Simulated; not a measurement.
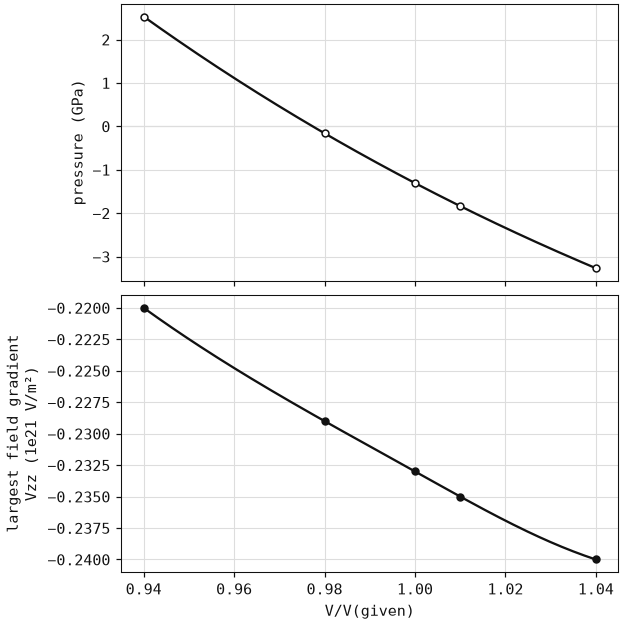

Figure. Pressure and largest field gradient Vzz against V/V(given) for NaScSe₂, space group R-3m (No. 166).

V(given) is 22.95 Å³/atom.

The pressure falls from 2.529 GPa at V/V(given) 0.94 to −3.268 GPa at 1.04, and changes sign near 0.98. The largest field gradient Vzz falls from −0.220 1e21 V/m² at V/V(given) 0.94 to −0.240 1e21 V/m² at 1.04. The volume at zero pressure from a fit of the pressures is 22.4 Å³/atom. The bulk modulus from that fit is 60.1 GPa.

Computed with an electronic-structure code: periodic Kohn-Sham DFT of a crystal at fixed atoms, scaled to the stated factor times the given cell; pressure positive in compression. Level: PBEsol.

```
       setting             value
        method  all-electron PAW
    relativity            scalar
        k mesh             7×7×7
   occupations       Fermi–Dirac
smearing width           0.02 eV
       nucleus          Gaussian
```

Cell as given: a = 7.264 Å, b = 7.264 Å, c = 7.264 Å, α = 31.30°, β = 31.30°, γ = 31.30°; 4 atoms.

Keep in mind: the atomic fractions, and in a volume scan the shape, are frozen while scaling, which makes layered, chain and framework solids too stiff.

Run times: 5 timed runs behind this (inputs of 4 atoms) took 14 to 27 s of wall time each (median 16 s), on one thread of Intel Xeon 6975P-C (Granite Rapids). Launch command: `dft run input.yaml --threads 1 --pin off --max-ram 4096MiB --backend cpu --events-out ev --progress --plain --runs-dir out`. The hosts were shared with other jobs. The program was a development build.
